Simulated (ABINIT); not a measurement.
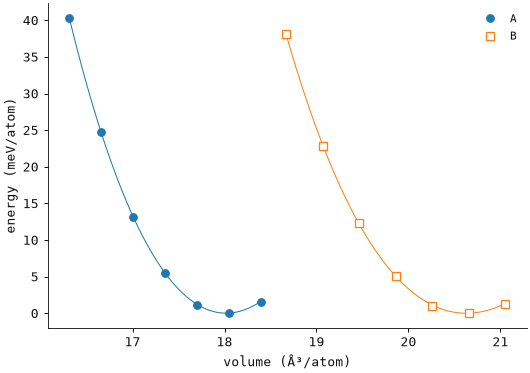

The figure compares two calculations of the energy against volume, each curve from its own zero. The first is for PbF₂, space group Fm-3m (No. 225).

The cell holds 3 atoms.

How it was computed, with ABINIT 10.8.3: plane-wave DFT, no spin polarisation; energies at scaled volumes of the given cell, shape and fractions fixed, counted from the fit's minimum, third-order Birch-Murnaghan fit. Level: PBE.

| setting | value |
| --- | --- |
| k mesh | 8×8×8 |
| occupations | Fermi–Dirac |
| smearing width | 0.05 eV |
| potentials | JTH PAW PBE v2.0 |
| wave cutoff | 517 eV |
| program settings | ecut fine grid 1034.03 eV |

In the second, Pb is replaced by Ba on all its sites, which gives BaF₂ in the same structure. The second calculation uses wave cutoff 489.805 eV.

Q: Which of A and B is the second calculation, and what did the change do?

A: B. The equilibrium volume rises from 18.02 to 20.63 Å³/atom (+14 %) and the bulk modulus falls from 67.4 to 51.5 GPa (−24 %).

For PbF₂, limits of the calculation: cutoff too low for stress; pressures at fixed basis lie under the slope of the energies; spin-orbit coupling left out, heavy elements; the cutoff is too low for a sound stress, which is left out.

For BaF₂, limits of the calculation: jth ba apart from other sets; pressures at fixed basis lie under the slope of the energies; the cutoff is too low for a sound stress, which is left out.

V0 and the bulk modulus come from third-order Birch–Murnaghan fits.

Of two timed runs behind this (PBE equation of state; inputs of 3 atoms), the shorter needed 2.5 min of wall time and the longer 3.3 min, on one thread of Arm Neoverse V1 or Arm Neoverse V2. Launch command: `abinit run.abi > log 2>&1`. The hosts were shared, so the times are rough.
